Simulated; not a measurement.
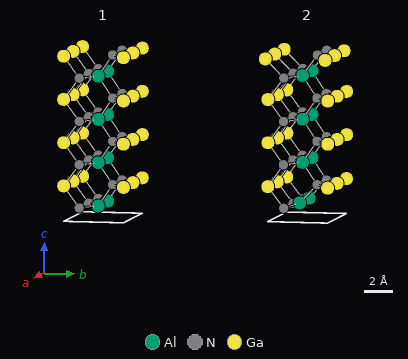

Two geometries of a slab of composition AlGaN2 (cut from the P-4m2 phase), drawn at one scale. One is the start of a relaxation, the other its converged end. Style: ball-and-stick. Shown: the 2 × 1 repeat of the cell, outlined in the plane, without the vacuum (origin shifted), from a free direction.

Theory: DFT PBEsol, scalar-relativistic, plane waves, PAW. Set-up: plane-wave cutoff 420 eV; k-point mesh 8 × 6 × 1; occupations gaussian; smearing width 0.05 eV; no spin polarisation; dipole correction; atoms relaxed in a fixed cell; force threshold 0.02 eV/Å; at most 60 steps.

Which one is relaxed?

Answer. Structure 2 is the relaxed one. Case: (1 0 0) slab, atoms relaxed. The slab is the (1 0 0) face of AlGaN2. Over 5 geometry steps the energy falls by 0.933 eV per cell of the calculation. Largest force component: 2.5 eV/Å at the start, 0.012 eV/Å at the end. An Al atom moves most relative to the layer's centre: 0.28 Å at 43° to the normal (+c side). Largest moves by element: Al 0.28 Å, Ga 0.26 Å, N 0.05 Å. The cell doesn't change. Among the contacts that change: Ga–N 1.948 → 1.835 Å, Al–N 1.895 → 1.793 Å, Ga–N 1.948 → 1.988 Å, Al–N 1.895 → 1.927 Å. Bond angles that change, for instance: N–Al–N 112.0° → 122.4°, Al–N–Al 112.0° → 122.4°, Ga–N–Ga 107.5° → 117.8°. Cost: 5 min on 2 threads of Intel(R) Xeon(R) Processor @ 2.50GHz (Skylake/Cascade Lake), with other jobs on the host, peak memory 0.84 GiB.
